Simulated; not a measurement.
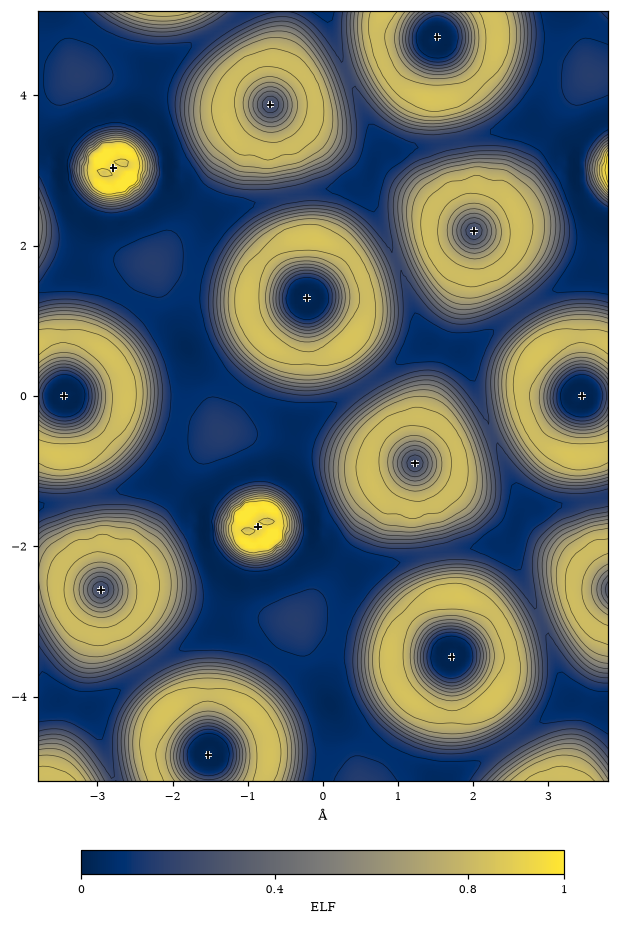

The ELF on a plane through atoms (crosses mark nuclei in the plane).

All numbers below come from an electronic-structure code, DFT PBEsol, scalar-relativistic, plane waves, PAW.

Candidates:
A. LiLa2HO3, a = 6.89 Å, b = 7.07 Å, c = 7.48 Å, α = 90.00°, β = 105.75°, γ = 104.87°. Space group Immm; a structure from a database of computed crystals, not necessarily the ambient phase.
B. LaSb2Pd2, a = 4.62 Å, b = 4.62 Å, c = 10.42 Å, α = 90.00°, β = 90.00°, γ = 90.00°. Space group P4/nmm; a structure from a database of computed crystals, not necessarily the ambient phase.

**Which system is this?**

Candidate A: LiLa2HO3 on the (011̄) plane of the calculation cell, which holds La, Li and O. La–O (2.40 Å): the ELF is about 0.25 at the midpoint: a closed-shell, largely ionic contact.

Wall times: PBEsol single point (28 atoms), 3.5 s on 8 threads of Arm Neoverse V1; PBEsol cell relaxation (10 atoms), 2 min on 8 threads of Arm Neoverse N1. Each time covers all that its run computed. The hosts were shared with other jobs. The program was a development build.
